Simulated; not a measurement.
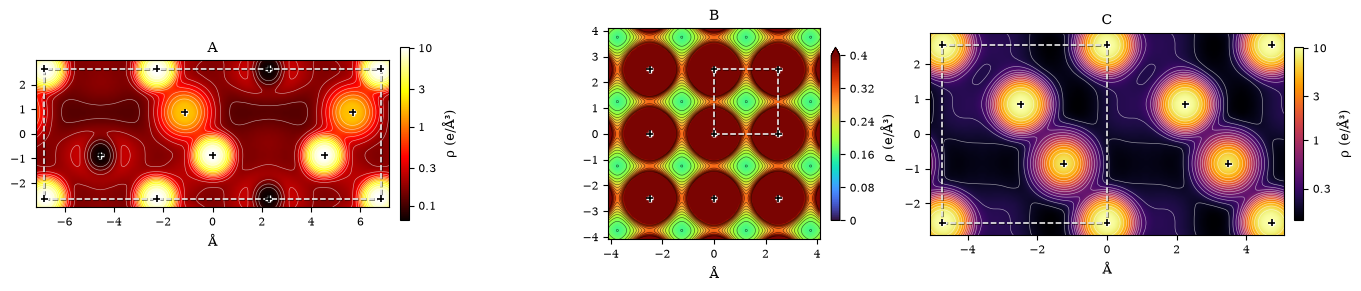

The valence charge density (pseudo) of 3 systems, each on a plane through atoms (crosses mark nuclei in the plane).

These are results of DFT PBEsol, scalar-relativistic, plane waves, PAW, not measurements.

System 1: Ti$_{2}$O, the (110) plane of the conventional cell. Space group P-3m1; computed without spin polarisation.

System 2: Ni, the (001) plane of the conventional cell. Space group I4/mmm; changed on purpose from its base cell (strain +0.000 along x and y, +0.040 along z, atoms carried along); computed pressure about −18 GPa in this cell; spin-polarised.

System 3: Ti$_{2}$AlC, the (110) plane of the conventional cell. Space group P6₃/mmc; a cell that goes back to a database of computed crystals (as listed there, or changed since), not necessarily the ambient phase; computed without spin polarisation.

Q: Which map belongs to which system?

A: Panel A is system 3, Ti$_{2}$AlC: the plane holds Ti, Al and C. Ti–C (2.09 Å): the density is about 0.58 e/Å³ at the midpoint. Panel B is system 2, Ni: the plane holds Ni. Ni–Ni (2.50 Å): the density is about 0.31 e/Å³ at the midpoint. Panel C is system 1, Ti$_{2}$O: the plane holds Ti and O. Ti–O (2.11 Å): ρ is about 0.46 e/Å³ halfway.

Wall times: PBEsol single point, 29 s on one thread; PBEsol cell relaxation (2 runs, 3 to 8 atoms), 19 to 80 s each on 1 to 2 threads. They ran on Arm Neoverse V2 or Intel Xeon 6975P-C (Granite Rapids). The times give a sense of scale, and aren't a controlled comparison. The hosts were shared, so the times are rough. The program was a development build.
